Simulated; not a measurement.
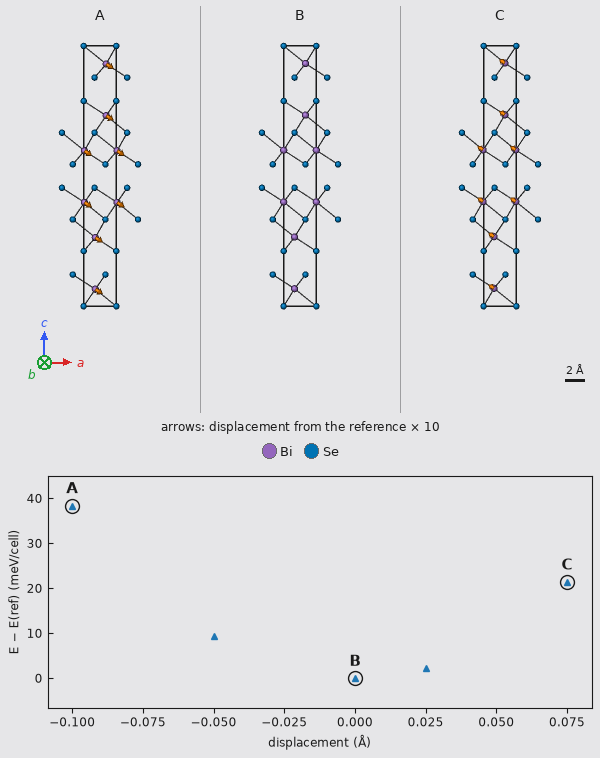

Energy scan for a crystal of Bi2Se3 (R-3m), in which the whole Bi sublattice is shifted rigidly, towards the nearest copy of atom 5 (Se) at 2.851 Å, all else fixed. The lettered frames are marked on the plot. The picture is a ball-and-stick view of the conventional cell (3 times the calculation's cell), seen along the b axis. Orange arrows: displacements from the reference. Lengths and directions refer to the drawn axes.

Level of theory: DFT PBE, scalar-relativistic, plane waves, PAW. Settings: plane-wave cutoff 420 eV; k-point mesh 12 × 12 × 12; occupations gaussian; smearing width 0.03 eV; no spin polarisation. Energies (free energies at the smearing named) are counted from the cell as listed in its source, which wasn't relaxed.

Q: Describe the profile.

A: Of the computed points the lowest is at the displacement 0.00 Å, 0.0 meV/cell. The end points stand at 38.4 meV/cell (−0.10 Å) and 21.4 meV/cell (0.075 Å). A fit over the points gives a curvature at zero of about 7.6 eV/Å² per cell. At the highest point the shortest interatomic distance is 2.75 Å, against 2.85 Å in the reference. The distortion takes the space group from R-3m to Cm.

The computed points:

```csv
displacement (Å),E − E(ref) (meV/cell)
−0.100,38.4
−0.050,9.5
0.000,0.0
0.025,2.4
0.075,21.4
```

Cost: 5 of the runs behind this (PBE single point; inputs of 5 atoms) needed 62 s to 2.3 min of wall time each (median 2.1 min), on 1 to 2 threads of Intel Xeon 6975P-C (Granite Rapids) or Intel Xeon at 2.5 GHz (Skylake/Cascade Lake). The hosts were shared, so the times are rough. The program was a development build.
